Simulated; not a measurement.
## Geometry relaxation, with input and output: Ta (part 3 of 4)

Continued. System: Ta (slab, 26 atoms in the cell). Method: DFT PBE, scalar-relativistic, plane waves, PAW, no spin polarisation; cutoff 420 eV, 2×10×1 k-mesh, Gaussian smearing of 0.1 eV. The structure derives from an entry of the Crystallography Open Database. The input holds or restrains some coordinates. It belongs to a series of runs on one base structure; here: stripe over 2 of 6 cells, two steps.

Output, continued
```
  k-point 11: bands = ["-63.3305", "-63.3272", "-63.2748", "-63.2748", "-63.2500", "-63.2467", "-63.0667", "-63.0316", "-63.0315", "-62.6259", "-62.6183", "-62.5462", "-62.5462", "-62.4353", "-62.4073", "-62.4071", "-62.2679", "-62.2674", "-62.2545", "-62.2182", "-62.2152", "-62.1915", "-62.1880", "-62.1394", "-62.1394", "-61.9194", "-29.9464", "-29.9383", "-29.9344", "-29.9184", "-29.8950", "-29.8915", "-29.8892", "-29.8692", "-29.8656", "-29.8581", "-29.8397", "-29.8272", "-29.8029", "-29.7802",
      "-29.7748", "-29.7698", "-29.7521", "-29.7474", "-29.7330", "-29.7295", "-29.7281", "-29.6905", "-29.6848", "-29.6662", "-29.6170", "-29.5790", "-29.5162", "-29.5148", "-29.4991", "-29.4868", "-29.4737", "-29.4609", "-29.3024", "-29.2976", "-29.1789", "-29.1428", "-29.1372", "-29.1011", "-29.0992", "-29.0771", "-29.0742", "-29.0720", "-29.0415", "-29.0313", "-29.0303", "-29.0107", "-28.9903", "-28.9138", "-28.9047", "-28.8839", "-28.8836", "-28.8655", "-28.8502", "-28.7908",
      "-28.7792", "-28.7635", "-28.7531", "-28.7134", "-28.7030", "-28.6955", "-28.6420", "-28.6277", "-28.5979", "-28.5917", "-28.5647", "-28.5508", "-28.5483", "-28.5371", "-28.5328", "-28.5139", "-28.5079", "-28.4753", "-28.4698", "-28.4659", "-28.4637", "-28.3110", "-28.3019", "-28.2340", "0.8043", "0.8213", "0.8553", "0.9063", "1.1259", "1.1705", "1.1927", "1.2325", "1.2985", "1.4431", "1.4559", "1.4637", "1.4993", "1.6310", "1.6520", "1.6680",
      "2.0306", "2.1177", "2.1253", "2.2120", "2.2464", "2.5397", "2.6596", "2.8674", "2.9022", "3.0756", "3.0827", "3.0939", "3.1065", "3.1178", "3.1627", "3.2888", "3.3097", "3.3429", "3.3699", "3.4082", "3.4407", "3.4778", "3.4847", "3.4873", "3.4950", "3.5132", "3.5195", "3.5233", "3.5575", "3.5640", "3.6247", "3.6392", "3.7112", "3.8696", "3.9696", "4.1666", "4.1868", "4.2580", "4.2640", "4.4006",
      "4.4118", "4.4644", "4.5408", "4.5515", "4.7117", "4.7481", "4.7593", "4.9413", "5.0045", "5.1433", "5.1590", "5.3032", "5.3048", "5.3304", "5.3944", "5.5292", "5.5424", "5.5826", "5.7224", "5.7589", "5.8905", "6.0871", "6.0896", "6.1512", "6.1598", "6.3594", "6.4221", "6.5296", "6.7714", "6.8542", "6.9250", "6.9909", "6.9989", "7.0002", "7.0624", "7.0947", "7.1107", "7.1752", "7.2615", "7.3011",
      "7.3418", "7.3504", "7.3786"]
--- Relaxed structure (6 steps of the walk, 6 accepted, 0 SCFs on fresh bases) ---
  F+E_penalty+E_count = -258215.73803361 eV   max|allowed force component| = 1.486e-2 eV/Å
  atoms:
    - { symbol: Ta, position: [-1.6666637087530817e-11, 0.0, 0.08048255499999998] }
    - { symbol: Ta, position: [0.08333333333333333, 0.5, 0.169517445] }
    - { symbol: Ta, position: [0.16666666668333335, 0.0, 0.08048255499999998] }
    - { symbol: Ta, position: [0.2499999999833334, 0.5, 0.169517445] }
    - { symbol: Ta, position: [0.3333333333333333, 0.0, 0.08048255499999998] }
    - { symbol: Ta, position: [0.41666666668333335, 0.5, 0.169517445] }
    - { symbol: Ta, position: [0.49999999998333333, 0.0, 0.08048255499999998] }
    - { symbol: Ta, position: [0.5833333333333333, 0.5, 0.169517445] }
    - { symbol: Ta, position: [0.6666666666833333, 0.0, 0.08048255499999998] }
    - { symbol: Ta, position: [0.7499999999833332, 0.5, 0.169517445] }
    - { symbol: Ta, position: [0.8333333333333333, 0.0, 0.08048255499999998] }
    - { symbol: Ta, position: [0.9166666666833334, 0.5, 0.169517445] }
    - { symbol: Ta, position: [-0.0011708332009205092, 0.0, 0.2581461016966908] }
    - { symbol: Ta, position: [0.08333333333333333, 0.5, 0.34403488743106503] }
    - { symbol: Ta, position: [0.16783749986758723, 0.0, 0.2581461016966908] }
    - { symbol: Ta, position: [0.24873611465696735, 0.5, 0.3514684435213423] }
    - { symbol: Ta, position: [0.33273470873177086, 0.0, 0.2587105344755125] }
    - { symbol: Ta, position: [0.41364980927138156, 0.5, 0.33882927446967037] }
    - { symbol: Ta, position: [0.49943328042355467, 0.0, 0.2573398398222385] }
    - { symbol: Ta, position: [0.5833333333333333, 0.5, 0.3364752862726736] }
    - { symbol: Ta, position: [0.667233386243112, 0.0, 0.2573398398222385] }
    - { symbol: Ta, position: [0.753016857395285, 0.5, 0.33882927446967037] }
    - { symbol: Ta, position: [0.8339319579348958, 0.0, 0.2587105344755125] }
    - { symbol: Ta, position: [0.9179305520096992, 0.5, 0.3514684435213423] }
    - { symbol: Ta, position: [0.004451947295612026, 0.0, 0.42526202934360047] }
    - { symbol: Ta, position: [0.1622147193710547, 0.0, 0.42526202934360047] }
--- Löwdin populations: 26 sites ---
  site symbol       q [e]
     0     Ta     12.8935
     1     Ta     12.8938
     2     Ta     12.8935
     3     Ta     12.9077
     4     Ta     12.8763
     5     Ta     12.8460
     6     Ta     12.8694
     7     Ta     12.8441
     8     Ta     12.8694
     9     Ta     12.8460
    10     Ta     12.8763
    11     Ta     12.9077
    12     Ta     12.8206
    13     Ta     12.9473
    14     Ta     12.8206
    15     Ta     12.8660
    16     Ta     12.9180
    17     Ta     12.8711
    18     Ta     12.9338
    19     Ta     12.8682
    20     Ta     12.9338
    21     Ta     12.8711
    22     Ta     12.9180
    23     Ta     12.8660
    24     Ta     12.9861
    25     Ta     12.9861
  spilling = 0.008489 (of n_electrons = 338.000000)
```

File populations.tsv
```
# site	symbol	l	j	q
# orbitals = lowdin
# n_electrons = 338.000000
# spilling = 0.008489
0	Ta	0_5S	-	1.973703
0	Ta	0_6S	-	1.044565
0	Ta	1_5P	-	5.980326
0	Ta	2_5D	-	3.894930
1	Ta	0_5S	-	1.953210
1	Ta	0_6S	-	0.872463
1	Ta	1_5P	-	5.981863
1	Ta	2_5D	-	4.086243
2	Ta	0_5S	-	1.973703
2	Ta	0_6S	-	1.044565
2	Ta	1_5P	-	5.980326
2	Ta	2_5D	-	3.894930
3	Ta	0_5S	-	1.952429
3	Ta	0_6S	-	0.874982
3	Ta	1_5P	-	5.980177
3	Ta	2_5D	-	4.100110
4	Ta	0_5S	-	1.973642
4	Ta	0_6S	-	1.039576
4	Ta	1_5P	-	5.980506
4	Ta	2_5D	-	3.882596
5	Ta	0_5S	-	1.952530
5	Ta	0_6S	-	0.866903
5	Ta	1_5P	-	5.982277
5	Ta	2_5D	-	4.044299
6	Ta	0_5S	-	1.973613
6	Ta	0_6S	-	1.035792
6	Ta	1_5P	-	5.980637
6	Ta	2_5D	-	3.879376
7	Ta	0_5S	-	1.952439
7	Ta	0_6S	-	0.861295
7	Ta	1_5P	-	5.982458
7	Ta	2_5D	-	4.047860
8	Ta	0_5S	-	1.973613
8	Ta	0_6S	-	1.035792
8	Ta	1_5P	-	5.980637
8	Ta	2_5D	-	3.879376
9	Ta	0_5S	-	1.952530
9	Ta	0_6S	-	0.866903
9	Ta	1_5P	-	5.982277
9	Ta	2_5D	-	4.044299
10	Ta	0_5S	-	1.973642
10	Ta	0_6S	-	1.039576
10	Ta	1_5P	-	5.980506
10	Ta	2_5D	-	3.882596
11	Ta	0_5S	-	1.952429
11	Ta	0_6S	-	0.874982
11	Ta	1_5P	-	5.980177
11	Ta	2_5D	-	4.100110
12	Ta	0_5S	-	1.950975
12	Ta	0_6S	-	0.846717
12	Ta	1_5P	-	5.982408
12	Ta	2_5D	-	4.040490
13	Ta	0_5S	-	1.944944
13	Ta	0_6S	-	0.855546
13	Ta	1_5P	-	5.974416
13	Ta	2_5D	-	4.172347
14	Ta	0_5S	-	1.950975
14	Ta	0_6S	-	0.846717
14	Ta	1_5P	-	5.982408
14	Ta	2_5D	-	4.040490
15	Ta	0_5S	-	1.960789
15	Ta	0_6S	-	0.934301
15	Ta	1_5P	-	5.979393
15	Ta	2_5D	-	3.991542
16	Ta	0_5S	-	1.950463
16	Ta	0_6S	-	0.864669
16	Ta	1_5P	-	5.978865
16	Ta	2_5D	-	4.124012
17	Ta	0_5S	-	1.967853
17	Ta	0_6S	-	1.014324
17	Ta	1_5P	-	5.976131
17	Ta	2_5D	-	3.912828
18	Ta	0_5S	-	1.948828
18	Ta	0_6S	-	0.856752
18	Ta	1_5P	-	5.977257
18	Ta	2_5D	-	4.150969
19	Ta	0_5S	-	1.967535
19	Ta	0_6S	-	1.011018
19	Ta	1_5P	-	5.975808
19	Ta	2_5D	-	3.913815
20	Ta	0_5S	-	1.948828
20	Ta	0_6S	-	0.856752
20	Ta	1_5P	-	5.977257
20	Ta	2_5D	-	4.150969
21	Ta	0_5S	-	1.967853
21	Ta	0_6S	-	1.014324
21	Ta	1_5P	-	5.976131
21	Ta	2_5D	-	3.912828
22	Ta	0_5S	-	1.950463
22	Ta	0_6S	-	0.864669
22	Ta	1_5P	-	5.978865
22	Ta	2_5D	-	4.124012
23	Ta	0_5S	-	1.960789
23	Ta	0_6S	-	0.934301
23	Ta	1_5P	-	5.979393
23	Ta	2_5D	-	3.991542
24	Ta	0_5S	-	1.965883
24	Ta	0_6S	-	1.036505
24	Ta	1_5P	-	5.971472
24	Ta	2_5D	-	4.012277
25	Ta	0_5S	-	1.965883
25	Ta	0_6S	-	1.036505
25	Ta	1_5P	-	5.971472
25	Ta	2_5D	-	4.012277
```

Trajectory as extended XYZ (Å, eV, eV/Å), 6 frames, from step=1 to step=6
```
26
Lattice="19.9127 0.0000 0.0000 0.0000 3.3188 0.0000 0.0000 0.0000 18.6376" Properties=species:S:1:pos:R:3:forces:R:3 step=1 energy=-258215.02748
Ta    0.0000    0.0000    1.5000    0.0082   0.0000   1.2936
Ta    1.6594    1.6594    3.1594    0.0000   0.0000  -1.2179
Ta    3.3188    0.0000    1.5000   -0.0082   0.0000   1.2936
Ta    4.9782    1.6594    3.1594    0.0376   0.0000  -1.1409
Ta    6.6376    0.0000    1.5000   -0.0593   0.0000   1.1074
Ta    8.2970    1.6594    3.1594    0.1289   0.0000  -0.6997
Ta    9.9564    0.0000    1.5000   -0.0494   0.0000   1.0104
Ta   11.6158    1.6594    3.1594    0.0000   0.0000  -0.6134
Ta   13.2752    0.0000    1.5000    0.0494   0.0000   1.0104
Ta   14.9346    1.6594    3.1594   -0.1289   0.0000  -0.6997
Ta   16.5939    0.0000    1.5000    0.0593   0.0000   1.1074
Ta   18.2533    1.6594    3.1594   -0.0376   0.0000  -1.1409
Ta    0.0000    0.0000    4.8188   -0.0957   0.0000   0.0236
Ta    1.6594    1.6594    6.4782    0.0000   0.0000   1.1926
Ta    3.3188    0.0000    4.8188    0.0957   0.0000   0.0236
Ta    4.9782    1.6594    6.4782   -0.4053   0.0000   0.9456
Ta    6.6376    0.0000    4.8188    0.3783   0.0000   0.3389
Ta    8.2970    1.6594    6.4782   -0.0059   0.0000  -0.9834
Ta    9.9564    0.0000    4.8188    0.0183   0.0000   0.5665
Ta   11.6158    1.6594    6.4782    0.0000   0.0000  -1.0035
Ta   13.2752    0.0000    4.8188   -0.0183   0.0000   0.5665
Ta   14.9346    1.6594    6.4782    0.0059   0.0000  -0.9834
Ta   16.5939    0.0000    4.8188   -0.3783   0.0000   0.3389
Ta   18.2533    1.6594    6.4782    0.4053   0.0000   0.9456
Ta    0.0000    0.0000    8.1376    0.4032   0.0000  -1.6407
Ta    3.3188    0.0000    8.1376   -0.4032   0.0000  -1.6407
26
Lattice="19.9127 0.0000 0.0000 0.0000 3.3188 0.0000 0.0000 0.0000 18.6376" Properties=species:S:1:pos:R:3:forces:R:3 step=2 energy=-258215.59522
Ta    0.0000    0.0000    1.5000    0.0362   0.0000   1.4348
Ta    1.6594    1.6594    3.1594    0.0000   0.0000  -1.2814
Ta    3.3188    0.0000    1.5000   -0.0362   0.0000   1.4348
Ta    4.9782    1.6594    3.1594    0.1880   0.0000  -1.0472
Ta    6.6376    0.0000    1.5000   -0.1539   0.0000   1.0980
Ta    8.2970    1.6594    3.1594    0.2341   0.0000  -0.4911
Ta    9.9564    0.0000    1.5000   -0.0954   0.0000   0.8512
Ta   11.6158    1.6594    3.1594    0.0000   0.0000  -0.3676
Ta   13.2752    0.0000    1.5000    0.0954   0.0000   0.8512
Ta   14.9346    1.6594    3.1594   -0.2341   0.0000  -0.4911
Ta   16.5939    0.0000    1.5000    0.1539   0.0000   1.0980
Ta   18.2533    1.6594    3.1594   -0.1880   0.0000  -1.0472
Ta   -0.0121    0.0000    4.8281    0.0692   0.0000   0.1746
Ta    1.6594    1.6594    6.5529    0.0000   0.0000  -1.4438
Ta    3.3309    0.0000    4.8281   -0.0692   0.0000   0.1746
Ta    4.9534    1.6594    6.5766    0.1554   0.0000  -0.2840
Ta    6.6597    0.0000    4.8541   -0.2030   0.0000  -0.1066
Ta    8.2990    1.6594    6.3591   -0.1825   0.0000  -0.0395
Ta    9.9583    0.0000    4.8511    0.0141   0.0000  -0.4387
Ta   11.6158    1.6594    6.3532    0.0000   0.0000  -0.1163
Ta   13.2732    0.0000    4.8511   -0.0141   0.0000  -0.4387
Ta   14.9325    1.6594    6.3591    0.1825   0.0000  -0.0395
Ta   16.5719    0.0000    4.8541    0.2030   0.0000  -0.1066
Ta   18.2782    1.6594    6.5766   -0.1554   0.0000  -0.2840
Ta    0.0573    0.0000    7.9501   -0.2166   0.0000   0.4529
Ta    3.2615    0.0000    7.9501    0.2166   0.0000   0.4529
26
Lattice="19.9127 0.0000 0.0000 0.0000 3.3188 0.0000 0.0000 0.0000 18.6376" Properties=species:S:1:pos:R:3:forces:R:3 step=3 energy=-258215.71174
Ta    0.0000    0.0000    1.5000    0.0185   0.0000   1.3624
Ta    1.6594    1.6594    3.1594    0.0000   0.0000  -1.7591
Ta    3.3188    0.0000    1.5000   -0.0185   0.0000   1.3624
Ta    4.9782    1.6594    3.1594    0.1433   0.0000  -1.5004
Ta    6.6376    0.0000    1.5000   -0.1775   0.0000   1.0577
Ta    8.2970    1.6594    3.1594    0.0867   0.0000  -0.9363
Ta    9.9564    0.0000    1.5000   -0.1163   0.0000   0.7683
Ta   11.6158    1.6594    3.1594    0.0000   0.0000  -0.8613
Ta   13.2752    0.0000    1.5000    0.1163   0.0000   0.7683
Ta   14.9346    1.6594    3.1594   -0.0867   0.0000  -0.9363
Ta   16.5939    0.0000    1.5000    0.1775   0.0000   1.0577
Ta   18.2533    1.6594    3.1594   -0.1433   0.0000  -1.5004
Ta   -0.0262    0.0000    4.7930    0.0130   0.0000  -0.0892
Ta    1.6594    1.6594    6.3589    0.0000   0.0000   0.3290
Ta    3.3450    0.0000    4.7930   -0.0130   0.0000  -0.0892
Ta    4.9659    1.6594    6.5093   -0.0007   0.0000   0.1496
Ta    6.6231    0.0000    4.8039    0.1629   0.0000   0.1049
Ta    8.2698    1.6594    6.2911   -0.0970   0.0000   0.0251
Ta    9.9436    0.0000    4.7732    0.0941   0.0000   0.1532
Ta   11.6158    1.6594    6.2610    0.0000   0.0000  -0.0097
Ta   13.2879    0.0000    4.7732   -0.0941   0.0000   0.1532
Ta   14.9617    1.6594    6.2911    0.0970   0.0000   0.0251
Ta   16.6084    0.0000    4.8039   -0.1629   0.0000   0.1049
Ta   18.2656    1.6594    6.5093    0.0007   0.0000   0.1496
Ta    0.0783    0.0000    7.8727    0.0675   0.0000   0.0522
Ta    3.2405    0.0000    7.8727   -0.0675   0.0000   0.0522
26
Lattice="19.9127 0.0000 0.0000 0.0000 3.3188 0.0000 0.0000 0.0000 18.6376" Properties=species:S:1:pos:R:3:forces:R:3 step=4 energy=-258215.71859
Ta    0.0000    0.0000    1.5000    0.0111   0.0000   1.3735
Ta    1.6594    1.6594    3.1594    0.0000   0.0000  -1.6977
Ta    3.3188    0.0000    1.5000   -0.0111   0.0000   1.3735
Ta    4.9782    1.6594    3.1594    0.1219   0.0000  -1.4291
Ta    6.6376    0.0000    1.5000   -0.1591   0.0000   1.0570
Ta    8.2970    1.6594    3.1594    0.1230   0.0000  -0.8323
Ta    9.9564    0.0000    1.5000   -0.1287   0.0000   0.8064
Ta   11.6158    1.6594    3.1594    0.0000   0.0000  -0.7364
Ta   13.2752    0.0000    1.5000    0.1287   0.0000   0.8064
Ta   14.9346    1.6594    3.1594   -0.1230   0.0000  -0.8323
Ta   16.5939    0.0000    1.5000    0.1591   0.0000   1.0570
Ta   18.2533    1.6594    3.1594   -0.1219   0.0000  -1.4291
Ta   -0.0244    0.0000    4.7964   -0.0956   0.0000   0.1055
Ta    1.6594    1.6594    6.3767    0.0000   0.0000   0.0409
Ta    3.3432    0.0000    4.7964    0.0956   0.0000   0.1055
Ta    4.9277    1.6594    6.5633    0.0049   0.0000  -0.0603
Ta    6.6182    0.0000    4.8152   -0.0288   0.0000   0.0825
Ta    8.2162    1.6594    6.3067    0.0605   0.0000   0.0030
Ta    9.9453    0.0000    4.7888   -0.0616   0.0000   0.0763
Ta   11.6158    1.6594    6.2593    0.0000   0.0000   0.0312
Ta   13.2862    0.0000    4.7888    0.0616   0.0000   0.0763
Ta   15.0154    1.6594    6.3067   -0.0605   0.0000   0.0030
Ta   16.6134    0.0000    4.8152    0.0288   0.0000   0.0825
Ta   18.3038    1.6594    6.5633   -0.0049   0.0000  -0.0603
Ta    0.1496    0.0000    7.9319   -0.2362   0.0000  -0.0016
Ta    3.1692    0.0000    7.9319    0.2362   0.0000  -0.0016
26
Lattice="19.9127 0.0000 0.0000 0.0000 3.3188 0.0000 0.0000 0.0000 18.6376" Properties=species:S:1:pos:R:3:forces:R:3 step=5 energy=-258215.73708
Ta    0.0000    0.0000    1.5000    0.0228   0.0000   1.3845
Ta    1.6594    1.6594    3.1594    0.0000   0.0000  -1.5261
Ta    3.3188    0.0000    1.5000   -0.0228   0.0000   1.3845
Ta    4.9782    1.6594    3.1594    0.1393   0.0000  -1.3454
Ta    6.6376    0.0000    1.5000   -0.1650   0.0000   1.0629
Ta    8.2970    1.6594    3.1594    0.1301   0.0000  -0.7868
Ta    9.9564    0.0000    1.5000   -0.1271   0.0000   0.8090
Ta   11.6158    1.6594    3.1594    0.0000   0.0000  -0.6797
Ta   13.2752    0.0000    1.5000    0.1271   0.0000   0.8090
Ta   14.9346    1.6594    3.1594   -0.1301   0.0000  -0.7868
Ta   16.5939    0.0000    1.5000    0.1650   0.0000   1.0629
Ta   18.2533    1.6594    3.1594   -0.1393   0.0000  -1.3454
Ta   -0.0283    0.0000    4.8116    0.0382   0.0000   0.0070
Ta    1.6594    1.6594    6.4082    0.0000   0.0000   0.0106
Ta    3.3470    0.0000    4.8116   -0.0382   0.0000   0.0070
Ta    4.9542    1.6594    6.5531   -0.0397   0.0000   0.0162
Ta    6.6269    0.0000    4.8235    0.0122   0.0000   0.0045
Ta    8.2444    1.6594    6.3154   -0.0192   0.0000  -0.0050
Ta    9.9448    0.0000    4.7962    0.0227   0.0000   0.0051
Ta   11.6158    1.6594    6.2753    0.0000   0.0000  -0.0238
Ta   13.2867    0.0000    4.7962   -0.0227   0.0000   0.0051
Ta   14.9872    1.6594    6.3154    0.0192   0.0000  -0.0050
Ta   16.6047    0.0000    4.8235   -0.0122   0.0000   0.0045
Ta   18.2774    1.6594    6.5531    0.0397   0.0000   0.0162
Ta    0.0982    0.0000    7.9312   -0.0392   0.0000  -0.0422
Ta    3.2206    0.0000    7.9312    0.0392   0.0000  -0.0422
26
Lattice="19.9127 0.0000 0.0000 0.0000 3.3188 0.0000 0.0000 0.0000 18.6376" Properties=species:S:1:pos:R:3:forces:R:3 step=6 energy=-258215.73803
Ta    0.0000    0.0000    1.5000    0.0176   0.0000   1.3847
Ta    1.6594    1.6594    3.1594    0.0000   0.0000  -1.5390
Ta    3.3188    0.0000    1.5000   -0.0176   0.0000   1.3847
Ta    4.9782    1.6594    3.1594    0.1213   0.0000  -1.3517
Ta    6.6376    0.0000    1.5000   -0.1624   0.0000   1.0597
Ta    8.2970    1.6594    3.1594    0.1339   0.0000  -0.7938
Ta    9.9564    0.0000    1.5000   -0.1317   0.0000   0.8102
Ta   11.6158    1.6594    3.1594    0.0000   0.0000  -0.6803
Ta   13.2752    0.0000    1.5000    0.1317   0.0000   0.8102
Ta   14.9346    1.6594    3.1594   -0.1339   0.0000  -0.7938
Ta   16.5939    0.0000    1.5000    0.1624   0.0000   1.0597
Ta   18.2533    1.6594    3.1594   -0.1213   0.0000  -1.3517
Ta   -0.0233    0.0000    4.8112    0.0149   0.0000  -0.0005
Ta    1.6594    1.6594    6.4120    0.0000   0.0000  -0.0082
Ta    3.3421    0.0000    4.8112   -0.0149   0.0000  -0.0005
Ta    4.9530    1.6594    6.5505   -0.0003   0.0000  -0.0035
Ta    6.6257    0.0000    4.8217    0.0117   0.0000   0.0056
Ta    8.2369    1.6594    6.3150    0.0079   0.0000  -0.0083
Ta    9.9451    0.0000    4.7962   -0.0046   0.0000   0.0084
Ta   11.6158    1.6594    6.2711    0.0000   0.0000  -0.0037
Ta   13.2864    0.0000    4.7962    0.0046   0.0000   0.0084
Ta   14.9946    1.6594    6.3150   -0.0079   0.0000  -0.0083
Ta   16.6059    0.0000    4.8217   -0.0117   0.0000   0.0056
Ta   18.2785    1.6594    6.5505    0.0003   0.0000  -0.0035
Ta    0.0887    0.0000    7.9259    0.0012   0.0000   0.0048
Ta    3.2301    0.0000    7.9259   -0.0012   0.0000   0.0048
```

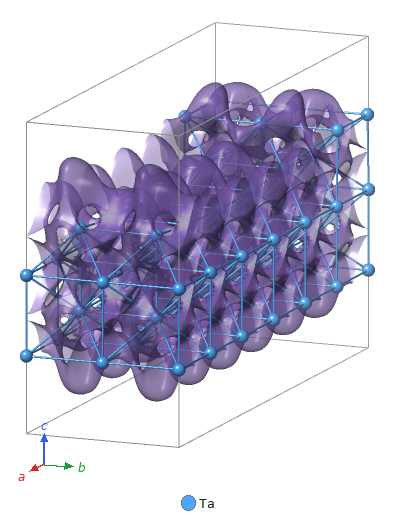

*Isosurface of the electron localisation function at 0.4 (purple), seen slightly off an axis. Core shells and regions of very low density are left out. Sticks mark near contacts.*

Profiles from the grid: Ta–Ta (2.74 Å): the ELF is about 0.30 at the midpoint (no shared electron pair). Ta–Ta (2.82 Å): the ELF is about 0.30 at the midpoint (no localised pair between them). In a PAW calculation such maps are meaningful between the atoms, not at the nuclei.

Time and hardware: a run of the PBE relaxation behind this (26 atoms in its input) took 16 min of wall time on 4 threads of Intel Xeon at 2.5 GHz (Skylake/Cascade Lake), with a peak memory of 5.3 GiB. The command was `dft run input.yaml --threads 4 --pin off --max-ram 11264MiB --backend cpu --events-out ev --progress --plain --runs-dir out`. The host was shared, so the time is rough. The program was a development build.
